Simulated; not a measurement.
# AlCo (Pm-3m): single point with r2SCAN

Aim: the single point of AlCo with r2SCAN.

Everything below comes from runs of the program. Logs are shortened: lines on timing, memory, paths and dates and some standing lists are left out, and cuts for length are marked.

**1. The undisturbed crystal**

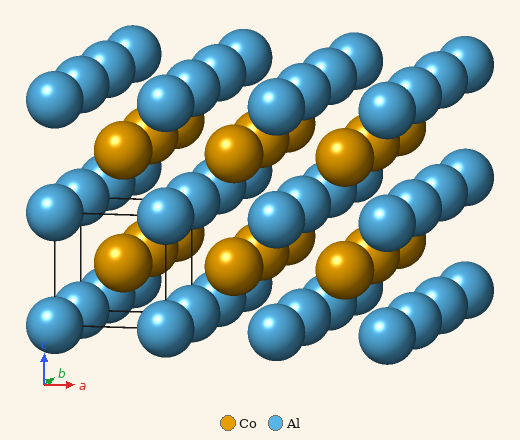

The structure, seen slightly off an axis (cobalt amber, aluminium blue).

The cell is a database's computed one.

**2. Single point, r2SCAN, collinear spin, ferromagnetic start (atoms moved at random, drawn with an rms of 0.1 Å)**

Input file run.py:

```python
import json

import ase.io
import numpy as np
from ase.calculators.calculator import CalculationFailed, Calculator
from ase.stress import full_3x3_to_voigt_6_stress
from ase.units import GPa

import dft as az

class DftCalculator(Calculator):
    implemented_properties = ["energy", "free_energy", "forces", "stress", "magmom"]

    def calculate(self, atoms, properties, system_changes):
        super().calculate(atoms, properties, system_changes)
        structure = atoms.copy()
        structure.set_constraint()
        structure.set_momenta(None)
        structure.set_masses(None)
        outcome = (
            az.Crystal.from_ase(structure)
            .calculation()
            .basis(xc_grid=3)
            .kpoints(7, 7, 7)
            .functional("r2scan")
            .pseudopotentials(kind="paw")
            .spin("collinear")
            .scf(tolerance=2e-10)
            .occupations(method="fermi_dirac", width=0.05)
            .forces()
            .stress()
            .run(threads=2)
        )
        if not outcome.report["converged"]:
            raise CalculationFailed("SCF not converged")
        report = outcome.report
        self.results = {
            "free_energy": report["lagrangian_ev"],
            "energy": report["lagrangian_ev"],
            "forces": np.array(report["forces_ev_ang"]),
            "stress": -GPa * full_3x3_to_voigt_6_stress(report["stress_gpa"]),
            "magmom": report["magnetization_mub"],
        }

np.set_printoptions(precision=5, suppress=True, linewidth=110)
atoms = ase.io.read("AlCo.xyz")
atoms.set_initial_magnetic_moments([2.0, 0.0])
atoms.calc = DftCalculator()
print(f"free energy {atoms.get_potential_energy():.6f} eV")
print("forces (eV/A)", atoms.get_forces(), sep="\n")
print("stress (GPa, Voigt, tension positive)", atoms.get_stress() / GPa, sep="\n")
print(f"moment {atoms.get_magnetic_moment():.4f} muB")
```

Input file AlCo.xyz:

```xyz
2
Lattice="2.8194032100 0.0000000000 0.0000000000 0.0000000000 2.8194032100 0.0000000000 0.0000000000 0.0000000000 2.8194032100" Properties=species:S:1:pos:R:3 pbc="T T T"
Co     1.4505998680      1.4173675623      1.4040627986
Al    -0.0080719514     -0.0078915096      0.0029462764
```

Potentials or basis: built-in PAW.

The run is started by

```
> python run.py
```

Output:

```text
DeckWarning: basis.ecutwfc = 500 eV, auto-derived from the records' recommended cutoffs: set by Co (their level for a meta-GGA)
PlacementWarning: RAYON_NUM_THREADS=2 ignored (pool sized by the plan → 2); use plan(threads=…)
RunWarning: the starting moments were not kept: the SCF closed with an absolute magnetisation of 4.4e-4 μB, where they sum to 2 μB in size (1 site). That is at most 0.1 of that sum. The system's moment may be that small; this SCF shows only that its start led to no larger one. To try another start: change the starting moments (crystal.atoms[].spin, magnetization.per_species, magnetization.initial_magnetization, or on a non-colli [...]
free energy -5673.020157 eV
forces (eV/A)
[[-0.40883 -0.13072  0.07217]
 [ 0.40884  0.13073 -0.07218]]
stress (GPa, Voigt, tension positive)
[-0.83638 -0.9579  -0.96753  0.02507  0.07832 -0.14183]
moment -0.0002 muB
```

engine_input.yaml:

```text
crystal:
  lattice:
    - [2.81940321, 0.0, 0.0]
    - [0.0, 2.81940321, 0.0]
    - [0.0, 0.0, 2.81940321]
  atoms:
    - { symbol: Co, position: [0.5145060000126764, 0.5027189999900723, 0.4980000000070937], spin: 2.0 }
    - { symbol: Al, position: [-0.002863000003465272, -0.002799000005394759, 0.0010450000161559014], spin: 0.0 }
basis:
  xc_grid: 3
kpoints:
  mp_grid:
    grid: [7, 7, 7]
hamiltonian:
  xc: r2scan
  pseudopotentials:
    kind: paw
magnetization:
  spin_polarized: true
scf:
  convergence:
    dr2_threshold: 2.0e-10
  occupations:
    method: fermi_dirac
    width: 0.05
output:
  forces: true
  stress: true
```

Wall time 84 s (2 threads of Arm Neoverse N1, shared host); peak memory 0.59 GiB.

Results:

```
Free energy     : -5673.0202 eV
Pressure        : 0.9 GPa
Largest force   : 0.435 eV/Å
Net moment      : 0.00 μB per cell
Absolute moment : 0.00 μB per cell
```

Forces in eV/Å, atoms in the order of the input:
```
Co  -0.409 -0.131  0.072
Al   0.409  0.131 -0.072
```

Stress tensor (GPa, compression positive):
```
 0.84  0.14 -0.08
 0.14  0.96 -0.03
-0.08 -0.03  0.97
```

Caveat: the magnetic or orbital state may not be the lowest; the starting moments collapsed, and a magnetic state may lie lower; the PAW data sets were made with another functional, which shifts forces and pressure a little; the starting moments weren't kept.
